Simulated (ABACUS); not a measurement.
# A series of single points on CoTe

System: CoTe (P6₃/mmc, 4 atoms in the cell).
Method: Kohn-Sham DFT of a periodic cell, PBE, PseudoDojo NC SR 0.4.1 PBE standard, spin-polarised (ABACUS 3.10.1).

The 7 runs differ only in the geometry, by an even scaling of the cell at fixed fractional positions. The structure derives from an entry of the Crystallography Open Database.

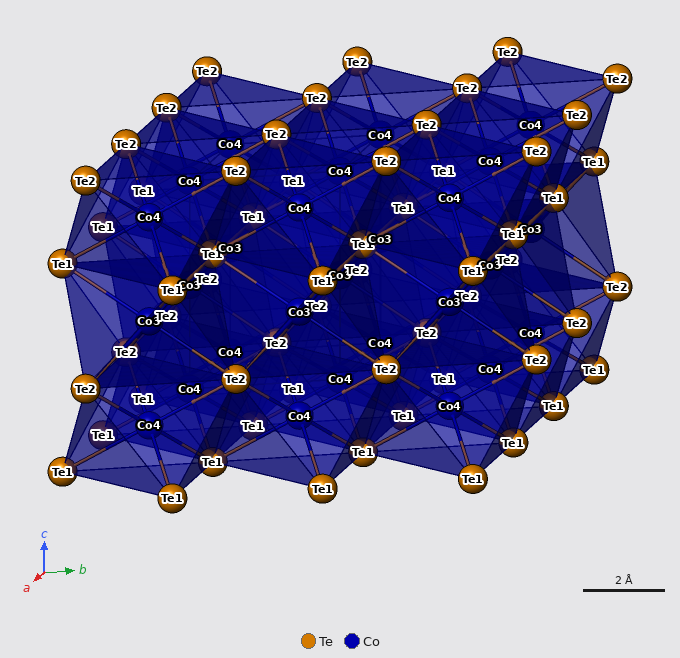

Figure 1. The structure of run 4 (polyhedral view of the cell of the calculation, repeated 2 × 2 × 1, seen slightly off an axis; polyhedra are completed across the faces of the cell; atoms are numbered from 1 in the order of the input).

### Input file of run 4
```
INPUT_PARAMETERS
suffix              CoTe
calculation         scf
basis_type          lcao
pseudo_dir          ./
orbital_dir         ./
symmetry            1
dft_functional      pbe
ecutwfc             100
pseudo_rcut         10
nspin               2
nbands              42
ks_solver           genelpa
smearing_method     fd
smearing_sigma      0.00367493
scf_thr             1e-07
scf_nmax            100
mixing_type         broyden
mixing_beta         0.4
cal_force           1
cal_stress          1
out_mul             1
```

### File STRU of run 4
```
ATOMIC_SPECIES
Te 127.6000 Te.upf
Co 58.9332 Co.upf

NUMERICAL_ORBITAL
Te_confined-atom_8au_2s2p2d.orb
Co_confined-atom_7au_3s2p2d1f.orb

LATTICE_CONSTANT
1.8897261246

LATTICE_VECTORS
3.8860000000 0.0000000000 0.0000000000
-1.9430000000 3.3653747191 0.0000000000
0.0000000000 0.0000000000 5.3600000000

ATOMIC_POSITIONS
Direct

Te
0.0
2
0.6666666667 0.3333333333 0.7500000000 1 1 1 mag 0
0.3333333333 0.6666666667 0.2500000000 1 1 1 mag 0

Co
0.0
2
0.0000000000 0.0000000000 0.5000000000 1 1 1 mag 2
0.0000000000 0.0000000000 0.0000000000 1 1 1 mag 2
```

### File KPT of run 4
```
K_POINTS
0
Gamma
8 8 5 0 0 0
```

Command:
```bash
OMP_NUM_THREADS=1 mpirun -np 4 abacus > log
```

Run 5 differs from it as follows:
```diff
-3.8860000000 0.0000000000 0.0000000000
--1.9430000000 3.3653747191 0.0000000000
-0.0000000000 0.0000000000 5.3600000000
+3.9117358494 0.0000000000 0.0000000000
+-1.9558679247 3.3876626184 0.0000000000
+0.0000000000 0.0000000000 5.3954977232
```

### Results, with one run withheld

| run | volume per atom (Å³) | free energy per atom, from the lowest run given (meV) | pressure (GPa) |
| --- | --- | --- | --- |
| 1 | 16.473 | 67.45 | 13.67 |
| 2 | 16.823 | 41.44 | 10.27 |
| 3 | 17.174 | 22.31 | 7.24 |
| 4 | 17.524 | 9.40 | 4.53 |
| 5 | 17.875 | ? | ? |
| 6 | 18.225 | 0.00 | −0.04 |
| 7 | 18.576 | 2.26 | −1.96 |

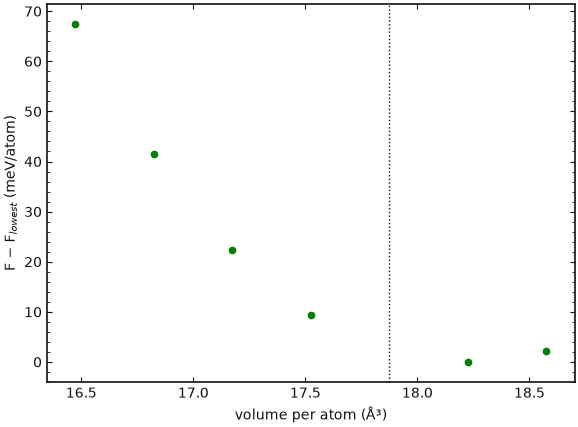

Figure 2. Free energy per atom of the runs given; the dotted line marks run 5.

Fit the runs given and predict run 5.

A cubic polynomial in V^(−2/3) (the Birch–Murnaghan form), fitted to the 6 runs given, misses them by at most 0.05 meV per atom. With x = V^(−2/3) − 0.14870 Å⁻², it reads F = 12.012 + 5687.4 x + 6.7636e+05 x² + 1.2374e+06 x³ (meV per atom). At run 5 it gives 2.18 meV per atom, and the run itself gives 2.29. The slope of the fit gives a pressure −dF/dV of 2.12 GPa there, and the run prints 2.12 GPa. The fit has its minimum at 18.216 Å³ per atom, where V d²F/dV² gives 108 GPa. Cell shape and fractional positions are held, so this is the stiffness under even scaling; the relaxed bulk modulus wasn't computed.

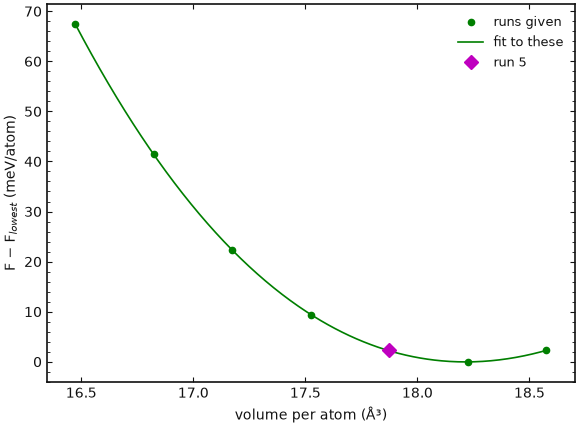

Figure 3. The fit and the withheld run.

### Some lines of the output (run 5)
```
[...]
 E_Fermi        1.1629969808         15.8233856951
 E_Fermi        1.1629608290         15.8228938258
 E_Fermi        1.1629892736         15.8232808339
 E_Fermi        1.1629805704         15.8231624201
 E_Fermi        1.1629847222         15.8232189088
 E_Fermi        1.1629853929         15.8232280344
 E_Fermi        1.1629853119         15.8232269325
 E_Fermi        1.1629852586         15.8232262069
 E_KS(sigma->0) -1031.5327408735     -14034.7229494374
 E_Fermi        1.1629852392         15.8232259437
 final etot is -14034.741292 eV
 EFERMI = 15.823225944 eV
 TOTAL-PRESSURE: 21.197929 KBAR
 !FINAL_ETOT_IS -14034.7412917523033684 eV
```

Notes: Points of doubt noted for this run: home made orbitals.

Wall-clock times with 4 atoms in the input: PBE equation of state (6 runs), 32 to 38 s each; PBE single point, 43 s. They ran on 4 MPI ranks of Intel Xeon at 2.6 GHz (Ice Lake). This isn't a like-for-like benchmark. The hosts were shared with other jobs, which can slow a run.
